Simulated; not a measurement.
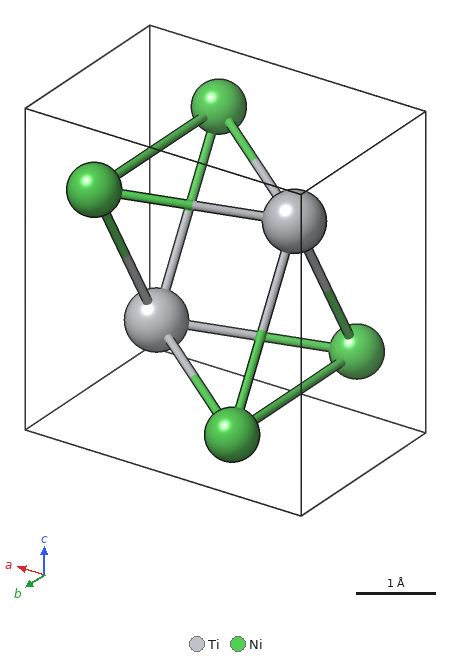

Normal modes of a crystal of TiNi, at the zone centre. The picture is a ball-and-stick view of the cell of the calculation, seen from a free direction.

Computed with an electronic-structure code, DFT PBE, scalar-relativistic, plane waves, PAW. Set-up: plane-wave cutoff 420 eV; k-point mesh 10 × 14 × 10; occupations fermi dirac; smearing width 0.15 eV; no spin polarisation.

The frequencies depend somewhat on the k-mesh and the smearing.

### Which optical modes does it have, at what frequencies, and is it stable there?

The calculation's cell holds 4 atoms, so there are 9 optical modes, in 9 levels. The optical modes span 2B₃g + 2B₂g + 2A_g + B₁u + B₂u + B₃u. No level is unstable.

| level | symmetry | frequency (cm⁻¹) | activity |
| --- | --- | --- | --- |
| 1 | B₃g | 111 | Raman-active |
| 2 | B₂g | 114 | Raman-active |
| 3 | B₃g | 146 | Raman-active |
| 4 | A_g | 155 | Raman-active |
| 5 | B₁u | 190 | infrared-active |
| 6 | B₂u | 197 | infrared-active |
| 7 | B₃u | 205 | infrared-active |
| 8 | A_g | 249 | Raman-active |
| 9 | B₂g | 253 | Raman-active |

In this calculation the crystal has no gap, so free carriers would screen its infrared response.

The displacement patterns, 6 of the levels:

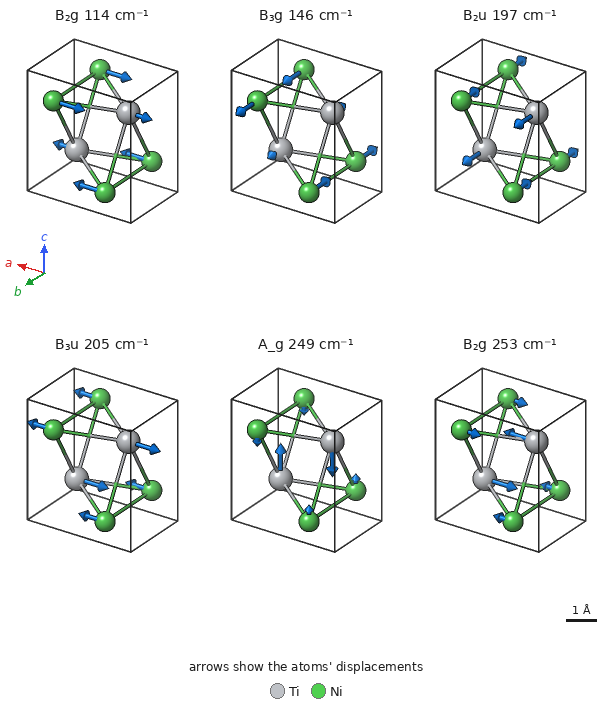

The PBE phonon run behind this needed 76 s of wall time on 2 threads (processor not recorded). The program was a development build.
